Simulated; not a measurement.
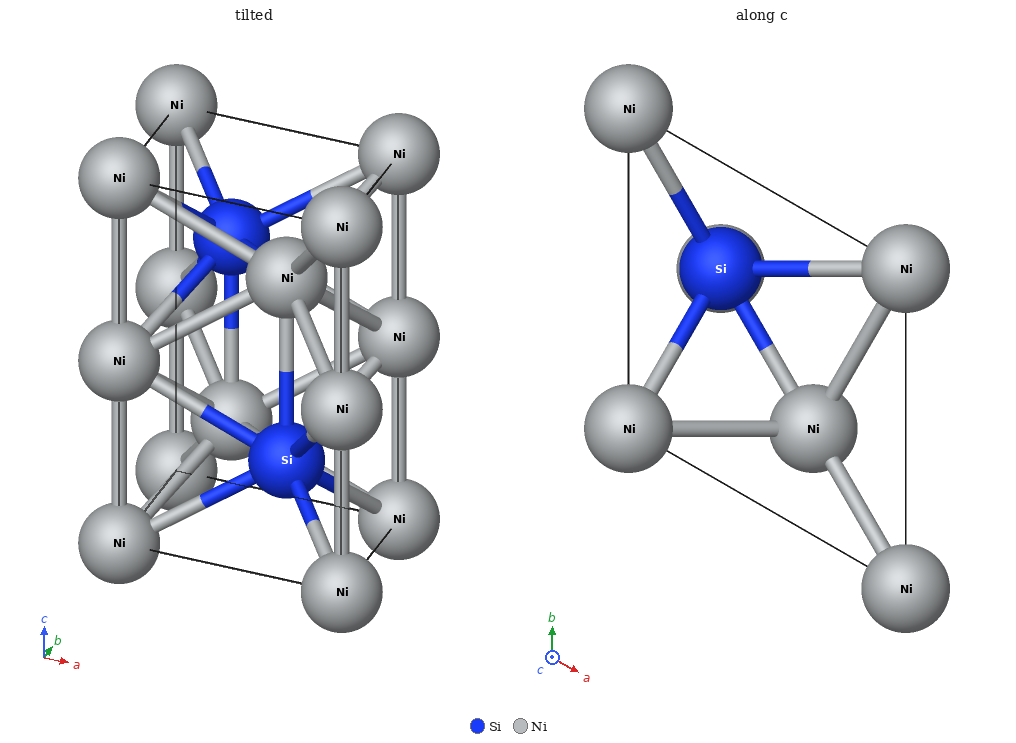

The figure gives a ball-and-stick picture of the atoms, viewed slightly off an axis and along the c axis. The conventional unit cell is outlined; an atom on or near a face, edge or corner is repeated at each equivalent position. Cell: a = 3.91 Å, b = 3.91 Å, c = 4.99 Å, α = 90.00°, β = 90.00°, γ = 120.00°.

The cell started as a structure as deposited in the Crystallography Open Database. Earlier steps of the study may have refined or changed the cell and positions. It was run through an electronic-structure code as a DFT input.

### Describe the arrangement of the atoms.

It has the composition SiNi2. The structure has P6_3/mmc (No. 194) symmetry and a primitive hexagonal lattice. Its structure type: Ni₂In type. It has 6 atoms to the cell (2 Si, 4 Ni). Si is linked to eleven Ni at about 2.3 to 2.6 Å. Ni takes two kinds of site: 2a with eight Ni and six Si (about 2.5 to 2.6 Å to Ni, 2.6 Å to Si); 2c with six Ni and five Si (about 2.6 Å to Ni, 2.3 to 2.5 Å to Si). The bonds build a three-dimensional framework.

Setup: unnamed code, DFT PBE, scalar-relativistic, plane waves, PAW; an energy cutoff of 420 eV, k-grid 12×12×8, Gaussian smearing of 0.1 eV, no spin polarisation (a spin-restricted run, not always the ground state).

### What does the calculation say: metal or gapped?

A metal: bands cross the Fermi level.

### Predict the Bader charges.

Si +0.50 e; Ni -0.48 to -0.02 e.

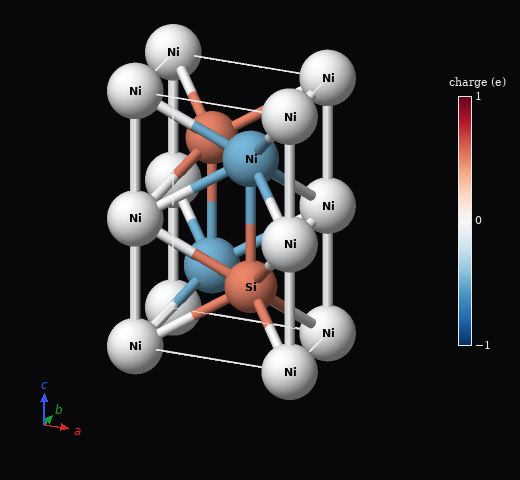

The atoms coloured by those charges. The run's cell of 6 atoms is drawn.

### Is this the optimised geometry for these settings?

Yes. All forces vanish to within 0.01 eV/Å. The pressure is 0.0 GPa, close to zero.

A run of the PBE single point behind this (6 atoms in its input) took 1.8 min of wall time on one thread of Arm Neoverse V2. Command: `dft run input.yaml --threads 1 --pin off --max-ram 2560MiB --backend cpu --events-out ev --progress --plain --runs-dir out`. The host was shared, so the time is rough. The program was a development build.
